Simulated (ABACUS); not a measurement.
## Energy of ZrSiO4 along an even scaling of the cell

System: ZrSiO4 (I4₁/amd, 12 atoms in the cell).
Method: Kohn-Sham DFT of a periodic cell, PBE, PseudoDojo NC SR 0.4.1 PBE standard, no spin polarisation (ABACUS 3.10.1).

The 7 runs differ only in the geometry, by an even scaling of the cell at fixed fractional positions. The structure derives from an entry of the Crystallography Open Database.

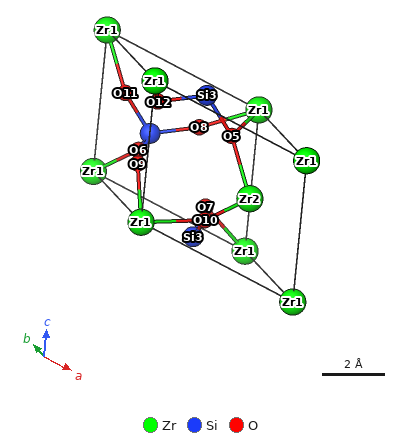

Figure 1. The structure of run 4 (ball-and-stick view of the cell of the calculation, seen slightly off an axis; atoms are numbered from 1 in the order of the input).

**The input of run 4**
```
INPUT_PARAMETERS
suffix              ZrSiO4
calculation         scf
basis_type          lcao
pseudo_dir          ./
orbital_dir         ./
symmetry            1
dft_functional      pbe
ecutwfc             100
pseudo_rcut         10
nspin               1
nbands              48
ks_solver           genelpa
smearing_method     fd
smearing_sigma      0.00367493
scf_thr             1e-07
scf_nmax            100
mixing_type         broyden
mixing_beta         0.7
cal_force           1
cal_stress          1
out_mul             1
```

**File STRU of run 4**
```
ATOMIC_SPECIES
Zr 91.2240 Zr.upf
Si 28.0850 Si.upf
O 15.9990 O.upf

NUMERICAL_ORBITAL
Zr_confined-atom_8au_3s2p2d1f.orb
Si_confined-atom_7au_2s2p1d.orb
O_confined-atom_6au_2s2p1d.orb

LATTICE_CONSTANT
1.8897261246

LATTICE_VECTORS
-3.3035000000 3.3035000000 2.9910000000
3.3035000000 -3.3035000000 2.9910000000
3.3035000000 3.3035000000 -2.9910000000

ATOMIC_POSITIONS
Direct

Zr
0.0
2
0.0000000000 0.0000000000 0.0000000000 1 1 1
0.7500000000 0.2500000000 0.5000000000 1 1 1

Si
0.0
2
0.5000000000 0.5000000000 0.0000000000 1 1 1
0.2500000000 0.7500000000 0.5000000000 1 1 1

O
0.0
8
0.6797000000 0.4958000000 0.8161000000 1 1 1
0.2458000000 0.9297000000 0.3161000000 1 1 1
0.6797000000 0.8636000000 0.1839000000 1 1 1
0.6136000000 0.9297000000 0.6839000000 1 1 1
0.0703000000 0.3864000000 0.3161000000 1 1 1
0.5042000000 0.3203000000 0.1839000000 1 1 1
0.0703000000 0.7542000000 0.6839000000 1 1 1
0.1364000000 0.3203000000 0.8161000000 1 1 1
```

**File KPT of run 4**
```
K_POINTS
0
Gamma
6 6 6 0 0 0
```

Command:
```bash
OMP_NUM_THREADS=1 mpirun -np 4 abacus > log
```

Lattice vectors (Å) and fractional positions of run 4:
```
  -3.303500    3.303500    2.991000
   3.303500   -3.303500    2.991000
   3.303500    3.303500   -2.991000
Zr  0.000000  0.000000  0.000000
Zr  0.750000  0.250000  0.500000
Si  0.500000  0.500000  0.000000
Si  0.250000  0.750000  0.500000
O   0.679700  0.495800  0.816100
O   0.245800  0.929700  0.316100
O   0.679700  0.863600  0.183900
O   0.613600  0.929700  0.683900
O   0.070300  0.386400  0.316100
O   0.504200  0.320300  0.183900
O   0.070300  0.754200  0.683900
O   0.136400  0.320300  0.816100
```

Run 5 differs from it as follows:
```diff
--3.3035000000 3.3035000000 2.9910000000
-3.3035000000 -3.3035000000 2.9910000000
-3.3035000000 3.3035000000 -2.9910000000
+-3.3253781210 3.3253781210 3.0108085243
+3.3253781210 -3.3253781210 3.0108085243
+3.3253781210 3.3253781210 -3.0108085243
```

**Results, with one run withheld**

| run | volume per atom (Å³) | free energy per atom, from the lowest run given (meV) | pressure (GPa) | gap on the mesh (eV) |
| --- | --- | --- | --- | --- |
| 1 | 10.228 | 76.12 | 25.63 | 4.89 |
| 2 | 10.445 | 45.79 | 19.16 | 4.78 |
| 3 | 10.663 | 23.79 | 13.33 | 4.68 |
| 4 | 10.880 | 9.31 | 8.08 | 4.57 |
| 5 | 11.098 | ? | ? | ? |
| 6 | 11.316 | 0.00 | −0.91 | 4.37 |
| 7 | 11.533 | 3.89 | −4.76 | 4.27 |

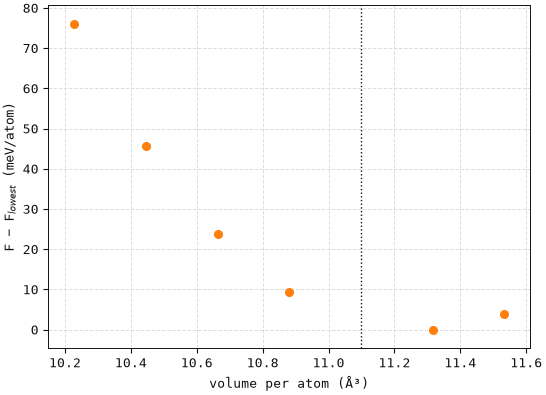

Figure 2. Free energy per atom of the runs given; the dotted line marks run 5.

Estimate the energy of run 5 from the others.

A cubic polynomial in V^(−2/3) (the Birch–Murnaghan form), fitted to the 6 runs given, misses them by at most 0.03 meV per atom. With x = V^(−2/3) − 0.20432 Å⁻², it reads F = 12.162 + 4615 x + 4.3522e+05 x² + 4.4526e+05 x³ (meV per atom). At run 5 it gives 1.60 meV per atom, and the run itself gives 1.60. The slope of the fit gives a pressure −dF/dV of 3.35 GPa there, and the run prints 3.35 GPa. The fit has its minimum at 11.267 Å³ per atom, where V d²F/dV² gives 214 GPa. Cell shape and fractional positions are held, so this is the stiffness under even scaling; the relaxed bulk modulus wasn't computed. The gap on the mesh goes, without turning, from 4.89 eV in run 1 to 4.27 eV in run 7; run 5 has 4.47 eV. These are gaps of this functional on this mesh, which can miss the band edges; they aren't the measured gap.

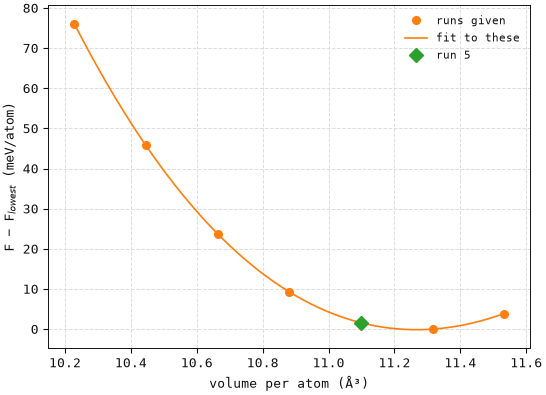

Figure 3. The fit and the withheld run.

**Some lines of the output (run 5)**
```
[...]
 E_Fermi        0.7506134516         10.2126199370
 E_Fermi        0.7009289134         9.5366271148
 E_Fermi        0.7186295760         9.7774569850
 E_Fermi        0.7235718623         9.8447002402
 E_Fermi        0.7246565283         9.8594578772
 E_Fermi        0.7247603396         9.8608703031
 E_Fermi        0.7247523415         9.8607614836
 E_Fermi        0.7247522227         9.8607598674
 E_KS(sigma->0) -485.2819637242      -6602.5998432787
 E_Fermi        0.7247520741         9.8607578448
 final etot is -6602.5998433 eV
 EFERMI = 9.8607578448 eV
 TOTAL-PRESSURE: 33.506173 KBAR
 !FINAL_ETOT_IS -6602.5998432787064303 eV
```

Notes: Points of doubt noted for this run: home made orbitals.

Wall times with 12 atoms in the input: PBE single point, 18 s; PBE equation of state (6 runs), 17 to 19 s each. They ran on 4 MPI ranks of Intel Xeon 6975P-C (Granite Rapids). Each time covers all that its run computed. The hosts were shared with other jobs.
